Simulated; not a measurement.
System: Sr.

Input file:

```
crystal:
  lattice:
    - [-2.3648849949, 2.3648849949, 2.3648849949]
    - [2.3648849949, -2.3648849949, 2.3648849949]
    - [2.3648849949, 2.3648849949, -2.3648849949]
  atoms:
    - { symbol: Sr, position: [0.0, 0.0, 0.0] }
basis:
  ecutwfc: 420
kpoints:
  mp_grid: { grid: [12, 12, 12] }
hamiltonian:
  xc: pbesol
scf:
  occupations: { method: gaussian, width: 0.1 }
output:
  forces: true
  stress: true
  eigenvalues: true
  write_density: true
  write_potential: true
  elf: true
  volumetric_format: npy
relax:
  adjacent_minimum: "off"
  f_tol: 0.005
  max_steps: 80
  cell: { stress_tol: 0.05 }
```

Run with:

```sh
dft run input.yaml --threads 2 --pin off --max-ram 5120MiB --backend cpu --events-out ev --progress --plain --runs-dir out
```

Below, planes, directions and counts refer to the conventional cell (a = 4.67 Å, b = 4.67 Å, c = 4.67 Å, α = 90.00°, β = 90.00°, γ = 90.00°).

The fields are those of the relaxed geometry.

Space group Im-3m.

These are results of an electronic-structure code, DFT PBEsol, scalar-relativistic, plane waves, PAW, not measurements.

Predict the valence pseudo-density and electron localisation function between the atoms.

Sr–Sr (4.04 Å): ρ is about 0.05 e/Å³ halfway; the ELF is about 0.20 at the midpoint: no localised pair shows between them.

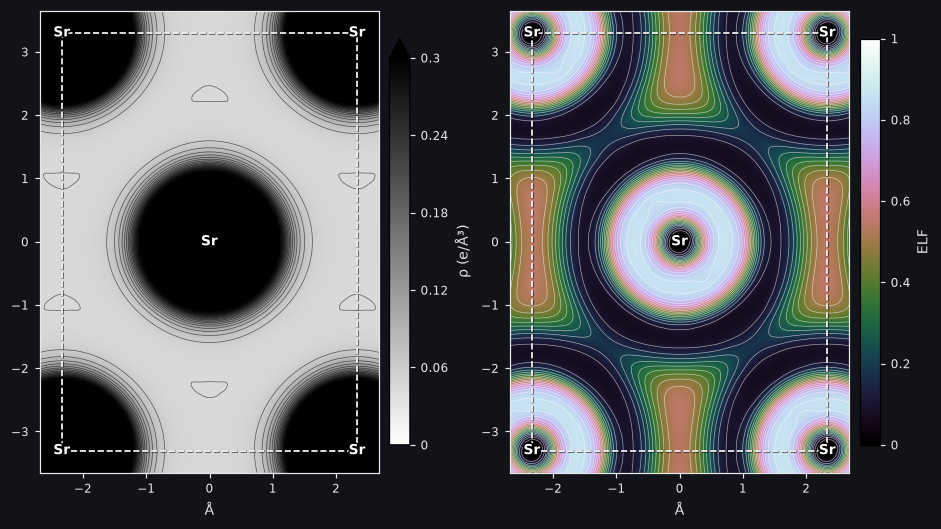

Computed valence pseudo-density and electron localisation function on the (011̄) plane of the conventional cell, in this order. 

The density is the valence pseudo-density of a PAW calculation; it isn't the true density close to the nuclei.

The PBEsol cell relaxation behind this needed 3.9 s of wall time on 2 threads of Intel Xeon Platinum 8488C (Sapphire Rapids), with a peak memory of 0.37 GiB. The host was shared, so the time is rough. The program was a development build.
